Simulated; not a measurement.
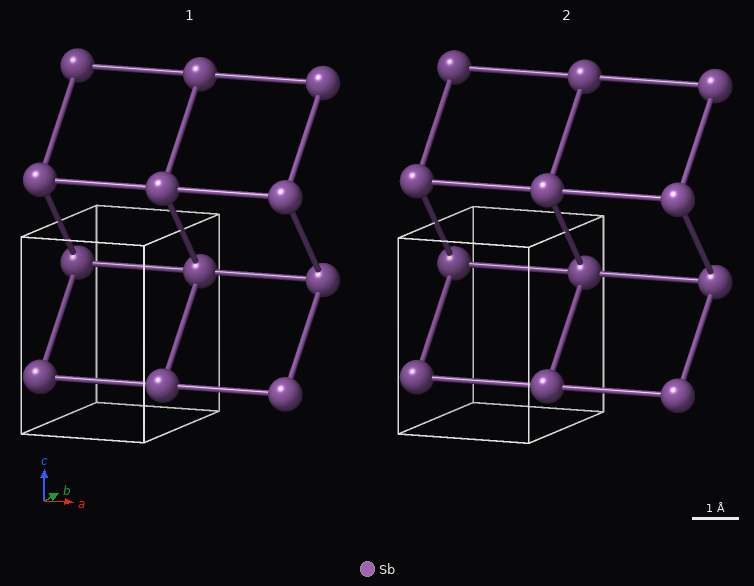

Two geometries of crystalline Sb: one is the relaxed structure, the other was perturbed away from it. A ball-and-stick model of the cell of the calculation, repeated 2 × 1 × 2 with one cell outlined, seen slightly off an axis.

Method: DFT PBE, scalar-relativistic, plane waves, PAW. Settings: plane-wave cutoff 420 eV; k-point mesh 14 × 10 × 10; occupations gaussian; smearing width 0.1 eV; no spin polarisation.

Q: Which is the distorted one, and what does the distortion cost?

A: Structure 1 is the perturbed one. Uniaxial strain along a, −6.0 %, is applied. The b and c axes and the atoms are relaxed. It costs 59.6 meV per atom. Pressure: 0.0 GPa before, 3.9 GPa after. The principal stresses (compression positive) are 11.6 GPa along a and none across it. The volume changes by −5.0 %, with a 3.110 → 2.924 Å (−6.0 %), b 4.396 → 4.419 Å (+0.5 %), c 4.395 → 4.418 Å (+0.5 %). The atoms keep their places relative to the cell (all moves are under 0.005 Å). Among the bonded contacts that change: Sb–Sb 3.109 → 2.924 to 3.124 Å. The space group (tolerance 0.01 Å) goes from Pm-3m (No. 221) to P4/mmm (No. 123).

Wall times with 2 atoms in the input, where recorded: PBE single point, 25 s; PBE cell relaxation, 94 s. They ran on one thread (processor not recorded). This isn't a like-for-like benchmark. The program was a development build.
